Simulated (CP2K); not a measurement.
**Energy of Zr along an even scaling of the cell**

System: Zr (P6₃/mmc, 2 atoms in the cell).
Method: Kohn-Sham DFT of a periodic cell, PBEsol, GTH-PBE with UZH-TZVP basis, no spin polarisation (CP2K 2026.2).

The 6 runs differ only in the geometry, by an even scaling of the cell at fixed fractional positions. The structure derives from an entry of the Crystallography Open Database.

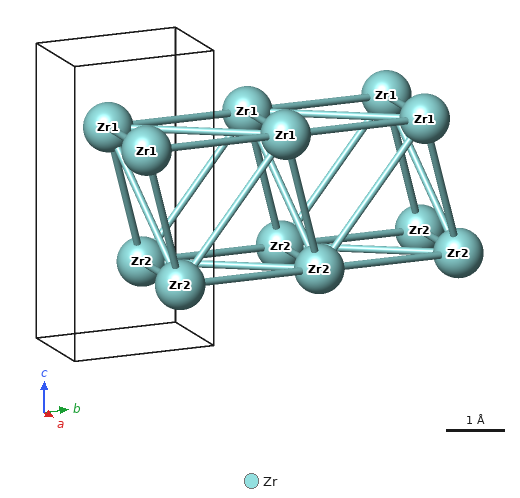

Figure 1. The structure of run 4 (ball-and-stick view of the cell of the calculation, repeated 2 × 3 × 1, seen slightly off an axis; atoms are numbered from 1 in the order of the input). An atom can appear more than once, as a periodic image.

## Input of run 4
```
&GLOBAL
  PROJECT zr_eos
  RUN_TYPE ENERGY_FORCE
  PRINT_LEVEL LOW
&END GLOBAL
&FORCE_EVAL
  METHOD QS
  STRESS_TENSOR ANALYTICAL
  &DFT
    BASIS_SET_FILE_NAME BASIS_MOLOPT_UZH
    POTENTIAL_FILE_NAME POTENTIAL_UZH
    WFN_RESTART_FILE_NAME previous-RESTART.kp
    &MGRID
      CUTOFF 450
      REL_CUTOFF 60
      NGRIDS 4
    &END MGRID
    &QS
      METHOD GPW
      EPS_DEFAULT 1.0E-10
    &END QS
    &KPOINTS
      SCHEME MONKHORST-PACK 9 9 5
      GAMMA_CENTERED T
      SYMMETRY T
      SYMMETRY_BACKEND SPGLIB
    &END KPOINTS
    &SCF
      SCF_GUESS RESTART
      EPS_SCF 1.0E-6
      MAX_SCF 100
      ADDED_MOS 16
      CHOLESKY OFF
      EPS_EIGVAL 1.0E-7
      &DIAGONALIZATION ON
        ALGORITHM STANDARD
      &END DIAGONALIZATION
      &MIXING ON
        METHOD BROYDEN_MIXING
        ALPHA 0.4
        BETA 1.5
        NBUFFER 8
      &END MIXING
      &SMEAR ON
        METHOD FERMI_DIRAC
        ELECTRONIC_TEMPERATURE 580.23
      &END SMEAR
    &END SCF
    &XC
      &XC_FUNCTIONAL
        &GGA_X_PBE_SOL
        &END GGA_X_PBE_SOL
        &GGA_C_PBE_SOL
        &END GGA_C_PBE_SOL
      &END XC_FUNCTIONAL
    &END XC
    &PRINT
      &KPOINTS ON
      &END KPOINTS
      &MULLIKEN ON
      &END MULLIKEN
      &MO ON
        ENERGIES T
        OCCUPATION_NUMBERS T
        &EACH
          QS_SCF 0
        &END EACH
        ADD_LAST NUMERIC
      &END MO
    &END PRINT
  &END DFT
  &SUBSYS
    &CELL
      A 3.2534045973 0.0000000000 0.0000000000
      B -1.6267022986 2.8175310300 0.0000000000
      C 0.0000000000 0.0000000000 5.1810870861
      PERIODIC XYZ
    &END CELL
    &COORD
      SCALED
      Zr  0.6666666667 0.3333333333 0.7500000000
      Zr  0.3333333333 0.6666666667 0.2500000000
    &END COORD
    &KIND Zr
      BASIS_SET TZVP-MOLOPT-PBE-GTH-q12
      POTENTIAL GTH-PBE-q12
    &END KIND
    &PRINT
      &ATOMIC_COORDINATES ON
      &END ATOMIC_COORDINATES
      &CELL ON
      &END CELL
    &END PRINT
  &END SUBSYS
  &PRINT
    &FORCES ON
    &END FORCES
    &STRESS_TENSOR ON
    &END STRESS_TENSOR
  &END PRINT
&END FORCE_EVAL
```

Command:
```bash
OMP_NUM_THREADS=1 cp2k.psmp -i zr_eos.inp -o zr_eos.out
```

Run 5 differs from it as follows:
```diff
-      A 3.2534045973 0.0000000000 0.0000000000
-      B -1.6267022986 2.8175310300 0.0000000000
-      C 0.0000000000 0.0000000000 5.1810870861
+      A 3.2745311931 0.0000000000 0.0000000000
+      B -1.6372655966 2.8358271987 0.0000000000
+      C 0.0000000000 0.0000000000 5.2147314515
```

## Results, with one run withheld

```tsv
run	volume per atom (Å³)	free energy per atom, from the lowest run given (meV)	pressure (GPa)
1	21.884	9.48	3.87
2	22.350	1.58	1.60
3	22.815	0.00	−0.48
4	23.746	13.70	−4.13
5	24.212	?	?
6	24.678	46.87	−7.20
```

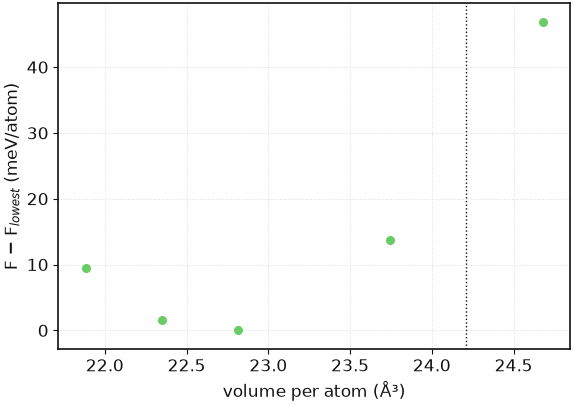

Figure 2. Free energy per atom of the runs given; the dotted line marks run 5.

Fit the runs given and predict run 5.

A cubic polynomial in V^(−2/3) (the Birch–Murnaghan form), fitted to the 5 runs given, misses them by under 0.01 meV per atom. With x = V^(−2/3) − 0.12344 Å⁻², it reads F = 1.5033 − 2612.3 x + 1.0261e+06 x² − 2.8031e+06 x³ (meV per atom). At run 5 it gives 28.06 meV per atom, and the run itself gives 28.06. The slope of the fit gives a pressure −dF/dV of −5.72 GPa there, and the run prints −5.73 GPa. The fit has its minimum at 22.704 Å³ per atom, where V d²F/dV² gives 99.1 GPa. Cell shape and fractional positions are held, so this is the stiffness under even scaling; the relaxed bulk modulus wasn't computed.

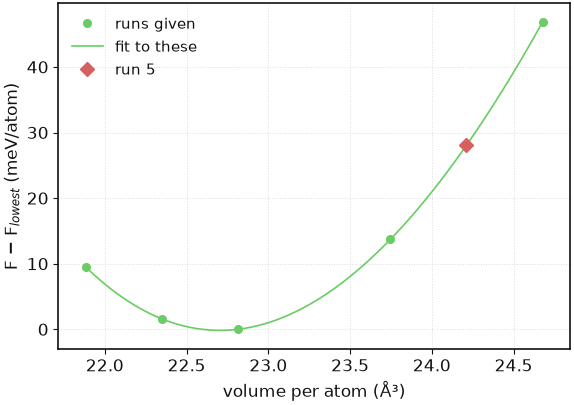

Figure 3. The fit and the withheld run.

## Some lines of the output (run 5)
```
[...]
 CELL| Volume [angstrom^3]:                                            48.424020
 CELL_REF| Volume [angstrom^3]:                                        48.424020
                        Smear method:                                FERMI_DIRAC
  Step     Update method      Time    Convergence         Total energy    Change
  Fermi energy:                                                 0.39763194569450
  Total energy:                                               -93.15544631534424
  Total energy (extrapolated to T->0):                        -93.15513576260194
 MO| E(Fermi):            0.397632 a.u.         10.820116 eV
```

Run times: 6 timed runs behind this (PBEsol single point; inputs of 2 atoms) needed 86 s to 1.8 min of wall time each (median 94 s), on one thread of Arm Neoverse V1. The hosts were shared with other jobs.
